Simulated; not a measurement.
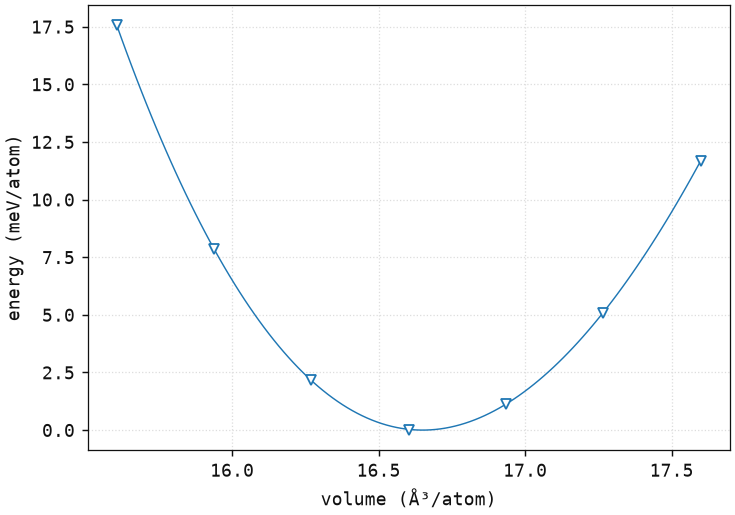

The picture above shows the energy against volume.

Calculation: plane-wave DFT, no spin polarisation; energies at scaled volumes of the given cell, shape and fractions fixed, counted from the fit's minimum, third-order Birch-Murnaghan fit. Level: BPBE.

For which of these solids was it computed?
A. ZnSe, F-43m (No. 216)
B. SnO, P4/nmm (No. 129)
C. Al, Fm-3m (No. 225)

Answer. C, Al: energy from 0.02 meV/atom to 17.56 meV/atom, V0 16.65 Å³/atom, B0 76.5 GPa. The others give: SnO, energy from 0.07 meV/atom to 50.54 meV/atom, V0 18.42 Å³/atom, B0 85 GPa; ZnSe, energy from 0.19 meV/atom to 40.17 meV/atom, V0 23.51 Å³/atom, B0 56.8 GPa.

For Al, limits of the calculation: the functional was run on potentials made for another functional.

For SnO, limits of the calculation: the functional was run on potentials made for another functional; the atomic fractions, and in a volume scan the shape, are frozen while scaling, which makes layered, chain and framework solids too stiff.

For ZnSe, limits of the calculation: the functional was run on potentials made for another functional.

Run times: 3 timed runs behind this (BPBE equation of state) needed 2.8 to 51 s of wall time each, on 2 threads of Arm Neoverse V1 or Intel Xeon at 2.5 GHz (Skylake/Cascade Lake). The hosts were shared, and the program was a development build.
